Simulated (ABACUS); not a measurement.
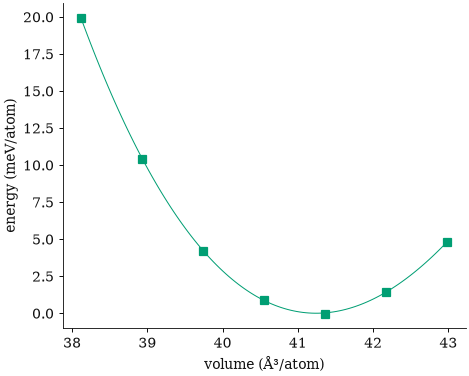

The picture above shows the energy against volume for I, space group Fmmm (No. 69).

The given structure:
```
I
1.0
     0.00000    2.36560    3.90984
     2.19225    0.00000    3.90984
     2.19225    2.36560    0.00000
I
1
Direct
  0.00000 0.00000 0.00000
```

How it was computed, with ABACUS 3.10.1: DFT in plane waves or numerical atomic orbitals with pseudopotentials, no spin polarisation; energies at scaled volumes of the given cell, shape and fractions fixed, counted from the fit's minimum, third-order Birch-Murnaghan fit. Level: TPSS.

```csv
setting,value
k mesh,6×6×6
occupations,Fermi–Dirac
smearing width,0.05 eV
potentials,SG15 ONCV 1.2 PBE
wave cutoff,1116 eV
density cutoff,4463 eV
program settings,basis pw
```

This calculation gives: equilibrium volume 41.24 Å³/atom and bulk modulus 22.9 GPa.

Now the level changes from TPSS to revTPSS. What happens?

The equilibrium volume falls from 41.24 to 40.18 Å³/atom (−2.6 %) and the bulk modulus rises from 22.9 to 24.6 GPa (+7.4 %).

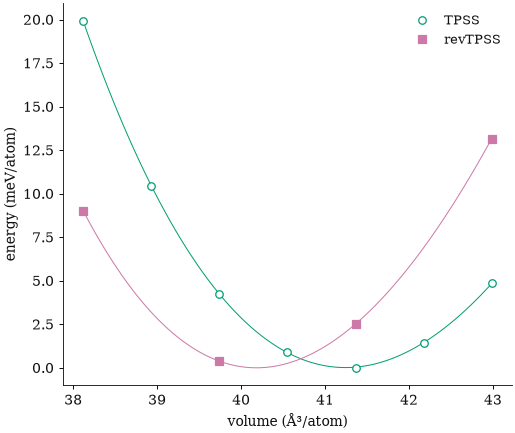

The two results together.

For both, limits of the calculation: the atomic fractions, and in a volume scan the shape, are frozen while scaling, which makes layered, chain and framework solids too stiff.

V0 and the bulk modulus come from third-order Birch–Murnaghan fits.

Wall times: TPSS equation of state (8 runs), 25 s to 3.2 min each on 4 MPI ranks of AMD EPYC 9R14 (Zen 4); revTPSS equation of state (5 runs), 33 s to 2.7 min each on 4 MPI ranks of Intel Xeon Platinum 8488C (Sapphire Rapids). Launch command: `OMP_NUM_THREADS=1 mpirun -np 4 abacus > log`. The times give a sense of scale, and aren't a controlled comparison. The hosts were shared, so the times are rough.
